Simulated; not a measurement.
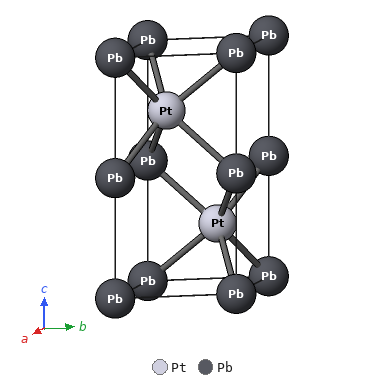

System: PtPb, space group P6_3/mmc (No. 194). The picture shows the cell.

Structure:
```xyz
4
Lattice="3.7431 0.0000 0.0000 -1.8716 3.2416 0.0000 0.0000 0.0000 7.2661" Properties=species:S:1:pos:R:3 pbc="T T T"
Pt    0.0000    2.1611    1.8165
Pt    1.8716    1.0805    5.4496
Pb    0.0000    0.0000    0.0000
Pb    0.0000    0.0000    3.6331
```

Calculation: one atom of a crystal moved along a line, all else fixed, by plane-wave density functional theory with PAW datasets, free energies less that of the undisturbed cell, pressure positive in compression; scalar-relativistic. Level: PBEsol, no spin polarisation.

wave cutoff 420 eV; k mesh 12×12×8; occupations Gaussian; smearing width 0.15 eV; k shift (0, 0, 0) (mesh steps); start relaxed; moved atom 1; direction (0, −0.7655, −0.6434) (Cartesian unit vector).

Describe the result: the energy change, force along the direction (sum over moved atoms) and pressure against displacement. The displacement takes the values −0.2000, −0.0667, 0.0000, 0.1333 Å.

The energy rises on both sides of the starting structure, which is therefore a minimum along this path. The energy change is 0.0757 eV/cell at displacement −0.2000 Å and 0.0372 eV/cell at 0.1333 Å; the lowest computed point is at displacement 0.0000 Å (0.0000 eV/cell). The force along the direction (sum over moved atoms) falls from 0.78 eV/Å at displacement −0.2000 Å to −0.59 eV/Å at 0.1333 Å, and changes sign near 0.00 Å. The pressure goes from 0.767 GPa at displacement −0.2000 Å to 0.354 GPa at 0.1333 Å, not monotonically, with a low of −0.032 GPa at 0.0000 Å.

```csv
displacement (Å),energy change (eV/cell),force along the direction (sum over moved atoms) (eV/Å),pressure (GPa)
-0.2000,0.0757,0.78,0.767
-0.0667,0.0083,0.25,0.059
0.0000,0.0000,0.00,-0.032
0.1333,0.0372,-0.59,0.354
```

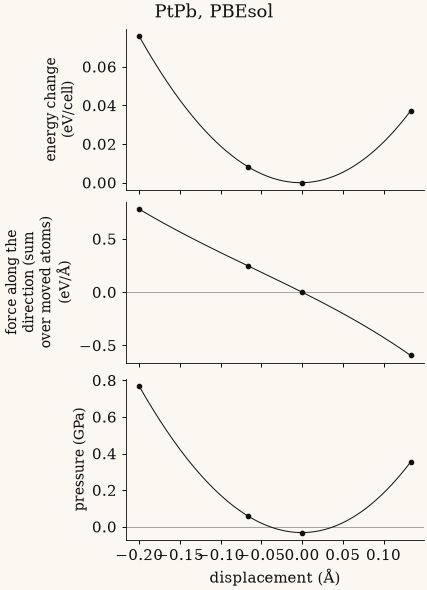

Run times: 4 of the runs behind this (PBEsol single point; inputs of 4 atoms) took 19 to 78 s of wall time each, on one thread of Arm Neoverse V2. Launch command: `dft run input.yaml --threads 1 --pin off --max-ram 2560MiB --backend cpu --events-out ev --progress --plain --runs-dir out`. The hosts were shared, and the program was a development build.
